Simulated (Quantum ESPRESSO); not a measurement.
## Electronic-structure run of Ge (part 2 of 2)

The same run, continued: Ge (2 atoms in the cell); Kohn-Sham DFT of a periodic cell, rPW86PBE with rVV10, PseudoDojo 0.4.1 SR PBE standard, no spin polarisation (Quantum ESPRESSO 7.5); cutoff 1061.24 eV, 8×8×8 k-mesh, fermi-dirac of 0.05 eV. The structure derives from an entry of the Crystallography Open Database.

Geometry of the input (Å; fractional positions):
```
0.0000  2.8289  2.8289
2.8289  0.0000  2.8289
2.8289  2.8289  0.0000
Ge 0.7500  0.7500  0.7500
Ge 0.5000  0.5000  0.5000
```

## The program's output, continued
```
   -15.3171 -15.3171 -15.2751 -15.2174 -15.2174 -15.0832 -15.0832 -15.0665
   -15.0057 -15.0057  -1.1816   1.9213   8.1529   8.1529   9.6347  13.3190
    13.3190  16.6062  19.9781  20.4922  20.8044

          k = 0.1768 0.0000 0.0000 (  3575 PWs)   bands (ev):

   -15.3007 -15.2981 -15.2981 -15.2505 -15.2351 -15.0815 -15.0437 -15.0374
   -15.0374 -15.0196  -3.0047   7.0703   8.6826   8.6826  11.4488  11.6863
    13.2989  13.2989  16.9736  17.0766  19.3814

          k = 0.2652 0.0884-0.0884 (  3563 PWs)   bands (ev):

   -15.3140 -15.3064 -15.2898 -15.2364 -15.2150 -15.1021 -15.0601 -15.0409
   -15.0227 -15.0096  -2.5703   5.3058   8.0313   8.1243  11.4201  12.1249
    14.1227  14.3835  16.8601  18.4136  19.1563

          k = 0.3536 0.1768-0.1768 (  3553 PWs)   bands (ev):

   -15.3248 -15.3141 -15.2751 -15.2212 -15.2029 -15.1110 -15.0759 -15.0569
   -15.0109 -14.9983  -1.8266   3.3710   7.3474   7.8096  11.1114  12.8528
    14.3061  15.1324  18.2927  18.8967  19.9485

          k =-0.2652-0.4419 0.4419 (  3552 PWs)   bands (ev):

   -15.3292 -15.3192 -15.2625 -15.2095 -15.2054 -15.1032 -15.0893 -15.0726
   -15.0030 -14.9934  -1.0847   2.0454   6.8909   7.8056  10.8829  13.0928
    14.0401  16.6820  18.4292  20.3425  20.7953

          k =-0.1768-0.3536 0.3536 (  3557 PWs)   bands (ev):

   -15.3267 -15.3219 -15.2606 -15.2165 -15.2037 -15.0982 -15.0837 -15.0803
   -14.9995 -14.9972  -1.2882   2.3719   6.7523   8.1024  10.8968  13.3242
    13.7451  16.8483  18.3686  18.6096  20.3564

          k =-0.0884-0.2652 0.2652 (  3560 PWs)   bands (ev):

   -15.3202 -15.3176 -15.2719 -15.2280 -15.2101 -15.0955 -15.0794 -15.0590
   -15.0097 -15.0016  -2.1049   3.9866   7.0012   8.6269  11.1183  13.3384
    13.4955  15.1889  17.2087  18.3829  19.9343

          k = 0.0000-0.1768 0.1768 (  3557 PWs)   bands (ev):

   -15.3123 -15.3047 -15.2863 -15.2404 -15.2287 -15.0801 -15.0695 -15.0389
   -15.0283 -15.0100  -2.7572   5.8499   7.8176   9.1658  11.1924  12.6884
    12.7960  14.3001  17.1745  17.9298  18.1957

          k = 0.3536 0.0000 0.0000 (  3543 PWs)   bands (ev):

   -15.3108 -15.3108 -15.2999 -15.2253 -15.1892 -15.1342 -15.0670 -15.0217
   -15.0176 -15.0176  -2.2517   4.7580   7.5289   7.5289  10.5430  12.2376
    15.3656  15.3656  16.6004  19.5896  20.1834

          k = 0.4419 0.0884-0.0884 (  3546 PWs)   bands (ev):

   -15.3256 -15.3175 -15.2807 -15.2077 -15.1692 -15.1547 -15.0848 -15.0447
   -15.0064 -14.9978  -1.5956   3.4113   6.7076   7.1802  10.7977  12.2105
    15.2805  15.9945  18.7510  20.4603  20.8801

          k =-0.1768-0.5303 0.5303 (  3560 PWs)   bands (ev):

   -15.3383 -15.3231 -15.2559 -15.1904 -15.1699 -15.1509 -15.1043 -15.0716
   -14.9976 -14.9834  -0.7704   2.1135   5.8355   7.1650  10.9334  13.7336
    14.9489  15.7647  19.4604  20.9490  21.2316

          k =-0.0884-0.4419 0.4419 (  3556 PWs)   bands (ev):

   -15.3415 -15.3266 -15.2431 -15.1877 -15.1790 -15.1289 -15.1194 -15.0852
   -14.9933 -14.9803  -0.6101   1.9047   5.4142   7.4829  11.1359  14.5303
    15.2232  16.2897  17.1984  18.6061  21.3615

          k = 0.0000-0.3536 0.3536 (  3555 PWs)   bands (ev):

   -15.3333 -15.3261 -15.2488 -15.2149 -15.1873 -15.1153 -15.0938 -15.0833
   -14.9945 -14.9907  -1.3816   2.9656   5.6997   8.0544  11.4715  14.3501
    14.6093  14.8002  17.2720  18.9404  21.4166

          k = 0.5303-0.0000 0.0000 (  3539 PWs)   bands (ev):

   -15.3221 -15.3221 -15.2801 -15.1909 -15.1880 -15.1368 -15.1024 -15.0455
   -14.9989 -14.9989  -1.0278   2.5761   6.7613   6.7613  10.0997  11.0907
    17.5526  17.5526  18.7119  21.5251  21.8172

          k =-0.0884-0.6187 0.6187 (  3541 PWs)   bands (ev):

   -15.3334 -15.3257 -15.2541 -15.2067 -15.1674 -15.1236 -15.1200 -15.0728
   -14.9932 -14.9864  -0.2025   1.5350   6.0063   6.6737  10.4210  11.4704
    17.3805  17.8264  20.0364  21.3904  21.4604

          k = 0.0000-0.5303 0.5303 (  3536 PWs)   bands (ev):

   -15.3436 -15.3276 -15.2397 -15.1809 -15.1564 -15.1419 -15.1376 -15.0873
   -14.9911 -14.9768   0.1393   1.2013   5.2352   6.9347  10.6790  13.6058
    16.6879  16.9129  17.6614  19.4059  23.0060

          k =-0.7071 0.0000 0.0000 (  3540 PWs)   bands (ev):

   -15.3265 -15.3265 -15.2422 -15.2422 -15.1448 -15.1448 -15.0862 -15.0862
   -14.9915 -14.9915   0.6111   0.6111   6.4971   6.4971  10.2720  10.2720
    18.9842  18.9842  21.0246  21.0246  22.3568

          k = 0.3536 0.1768 0.0000 (  3553 PWs)   bands (ev):

   -15.3215 -15.3187 -15.2762 -15.2232 -15.1938 -15.1239 -15.0731 -15.0523
   -15.0083 -15.0011  -2.0272   4.1173   6.7077   7.9414  11.8976  12.2868
    14.1979  15.0689  17.5922  19.5892  19.9425

          k =-0.2652-0.4419 0.6187 (  3557 PWs)   bands (ev):

   -15.3332 -15.3253 -15.2545 -15.2082 -15.1813 -15.1326 -15.0896 -15.0765
   -14.9967 -14.9895  -1.2238   2.6753   6.0156   7.4660  11.9583  12.9545
    14.4344  15.6821  18.8606  19.1466  21.0517

          k =-0.1768-0.3536 0.5303 (  3548 PWs)   bands (ev):

   -15.3384 -15.3267 -15.2447 -15.1969 -15.1830 -15.1273 -15.1061 -15.0845
   -14.9942 -14.9834  -0.6704   1.8587   5.8303   7.2532  11.8890  12.9503
    15.3287  16.4493  17.3201  20.5011  21.0087

          k =-0.1768-0.5303 0.7071 (  3544 PWs)   bands (ev):

   -15.3304 -15.3298 -15.2578 -15.1892 -15.1758 -15.1478 -15.1042 -15.0680
   -14.9913 -14.9909  -0.8584   2.3677   6.0631   6.6755  11.4131  12.0601
    15.1134  17.4288  19.6875  19.9641  22.2690

          k =-0.0884-0.4419 0.6187 (  3545 PWs)   bands (ev):

   -15.3418 -15.3323 -15.2321 -15.1777 -15.1700 -15.1446 -15.1258 -15.0927
   -14.9876 -14.9788  -0.0873   1.4644   5.4295   6.4832  11.8182  13.7403
    14.6228  16.5923  18.4197  21.1812  21.6788

          k = 0.0000-0.3536 0.5303 (  3557 PWs)   bands (ev):

   -15.3422 -15.3319 -15.2326 -15.1846 -15.1581 -15.1539 -15.1212 -15.0924
   -14.9883 -14.9790  -0.4119   1.8246   5.2788   6.8415  12.1854  14.0493
    14.4963  16.2852  17.7360  19.2507  22.8279

          k =-0.7071 0.1768-0.0000 (  3542 PWs)   bands (ev):

   -15.3343 -15.3343 -15.2230 -15.2230 -15.1464 -15.1464 -15.1025 -15.1025
   -14.9850 -14.9850   0.6574   0.6574   6.0292   6.0292  11.4638  11.4638
    17.1063  17.1063  20.5337  20.5337  22.4555

          k =-0.7071 0.3536 0.0000 (  3552 PWs)   bands (ev):

   -15.3404 -15.3404 -15.1996 -15.1996 -15.1521 -15.1521 -15.1195 -15.1195
   -14.9796 -14.9796   0.7062   0.7062   5.6651   5.6651  13.8350  13.8350
    14.2438  14.2438  20.5002  20.5002  22.5391

     the Fermi energy is     9.5410 ev

!    total energy              =    -357.66892721 Ry
     estimated scf accuracy    <          5.1E-11 Ry
     smearing contrib. (-TS)   =      -0.00006496 Ry
     internal energy E=F+TS    =    -357.66886225 Ry

     The total energy is F=E-TS. E is the sum of the following terms:
     one-electron contribution =    -183.36902440 Ry
     hartree contribution      =     110.92540646 Ry
     xc contribution           =     -87.72448610 Ry
     ewald contribution        =    -197.50075820 Ry

     convergence has been achieved in   8 iterations

     Forces acting on atoms (cartesian axes, Ry/au):

     atom    1 type  1   force =     0.00000000    0.00000000   -0.00000000
     atom    2 type  1   force =    -0.00000000   -0.00000000    0.00000000

     Total force =     0.000000     Total SCF correction =     0.000000

     Computing stress (Cartesian axis) and pressure

          total   stress  (Ry/bohr**3)                   (kbar)     P=       43.63
   0.00029659   0.00000000   0.00000000           43.63        0.00        0.00
   0.00000000   0.00029659   0.00000000            0.00       43.63        0.00
   0.00000000   0.00000000   0.00029659            0.00        0.00       43.63

=------------------------------------------------------------------------------=
   JOB DONE.
=------------------------------------------------------------------------------=
```

## File pp_potential.out
```
This program is part of the open-source Quantum ESPRESSO suite
     for quantum simulation of materials; please cite
         "P. Giannozzi et al., J. Phys.:Condens. Matter 21 395502 (2009);
         "P. Giannozzi et al., J. Phys.:Condens. Matter 29 465901 (2017);
         "P. Giannozzi et al., J. Chem. Phys. 152 154105 (2020);
          URL
     in publications or presentations arising from this work. More details at

     ./tmp/pwscf.save/

     IMPORTANT: XC functional enforced from input :
     Exchange-correlation= RVV10
                           (   1   4  13   4  26   0   0)
     Any further DFT definition will be discarded
     Please, verify this is what you really want

     G-vector sticks info
     --------------------
     sticks:   dense  smooth     PW     G-vecs:    dense   smooth      PW
     Sum        1237    1237    361                28475    28475    4573

     Using Slab Decomposition

Carrying out rVV10 run using the following parameters:
Nqs =      20    Nr_points =    1024   r_max =   100.000
b_value =  6.30000    beta =  0.00901
     q_mesh =  0.00010000  0.00030000  0.00058939  0.00100810
               0.00161396  0.00249058  0.00375900  0.00559430
               0.00824984  0.01209221  0.01765183  0.02569619
               0.03733578  0.05417739  0.07854596  0.11380545
               0.16482331  0.23864234  0.34545298  0.50000000

Gradients computed in Reciprocal space

     Calling punch_plot, plot_num =  11
     Writing data to file  potential.dat
     Reading data from file  potential.dat

     Writing data to be plotted to file potential.cube
     Plot Type: 3D                     Output format: Gaussian cube

=------------------------------------------------------------------------------=
   JOB DONE.
=------------------------------------------------------------------------------=
```

## File pp_elf.out
```
This program is part of the open-source Quantum ESPRESSO suite
     for quantum simulation of materials; please cite
         "P. Giannozzi et al., J. Phys.:Condens. Matter 21 395502 (2009);
         "P. Giannozzi et al., J. Phys.:Condens. Matter 29 465901 (2017);
         "P. Giannozzi et al., J. Chem. Phys. 152 154105 (2020);
          URL
     in publications or presentations arising from this work. More details at

     ./tmp/pwscf.save/

     IMPORTANT: XC functional enforced from input :
     Exchange-correlation= RVV10
                           (   1   4  13   4  26   0   0)
     Any further DFT definition will be discarded
     Please, verify this is what you really want

     G-vector sticks info
     --------------------
     sticks:   dense  smooth     PW     G-vecs:    dense   smooth      PW
     Sum        1237    1237    361                28475    28475    4573

     Using Slab Decomposition

Carrying out rVV10 run using the following parameters:
Nqs =      20    Nr_points =    1024   r_max =   100.000
b_value =  6.30000    beta =  0.00901
     q_mesh =  0.00010000  0.00030000  0.00058939  0.00100810
               0.00161396  0.00249058  0.00375900  0.00559430
               0.00824984  0.01209221  0.01765183  0.02569619
               0.03733578  0.05417739  0.07854596  0.11380545
               0.16482331  0.23864234  0.34545298  0.50000000

Gradients computed in Reciprocal space

     Calling punch_plot, plot_num =   8
     Message from routine do_elf_kin:
     elf/kin + US not fully implemented
     Writing data to file  elf.dat
     Reading data from file  elf.dat

     Writing data to be plotted to file elf.cube
     Plot Type: 3D                     Output format: Gaussian cube

=------------------------------------------------------------------------------=
   JOB DONE.
=------------------------------------------------------------------------------=
```

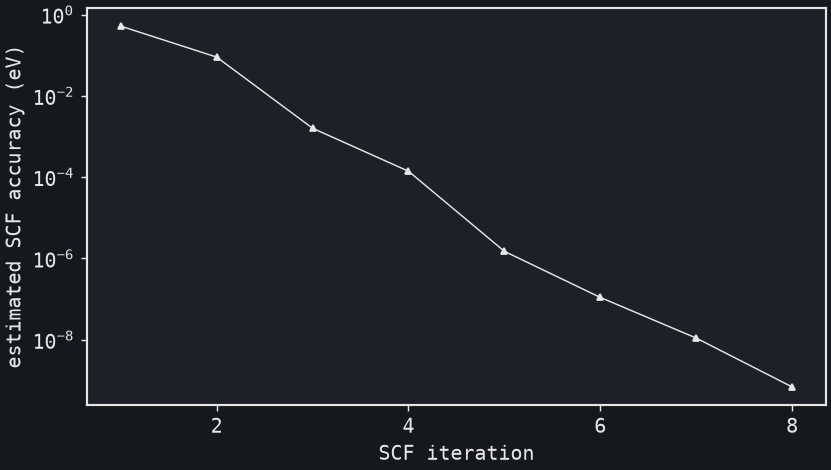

**Figure 1.** Convergence of the self-consistent field: estimated SCF accuracy against the iteration. The field takes 8 iterations in all.

## Key numbers

| quantity | value |
| --- | --- |
| outcome | converged |
| space group (tolerance 0.01 Å) | Fd-3m (227) |
| electrons treated | 28 |
| free energy | −4866.3337 eV |
| Fermi energy | 9.541 eV |
| gap on the k-point mesh | none (metallic) |
| pressure | 4.36 GPa |
| largest force (length of the vector) | under 0.001 eV/Å |
| wall time | 71 s |
| peak memory | 0.16 GiB |

## Notes

Further notes kept with the run: potentials made for another functional. Points of doubt noted for this run: potentials made for another functional.

Hardware used: one thread of AMD EPYC 7B13 (Zen 3). The host was shared with other jobs.
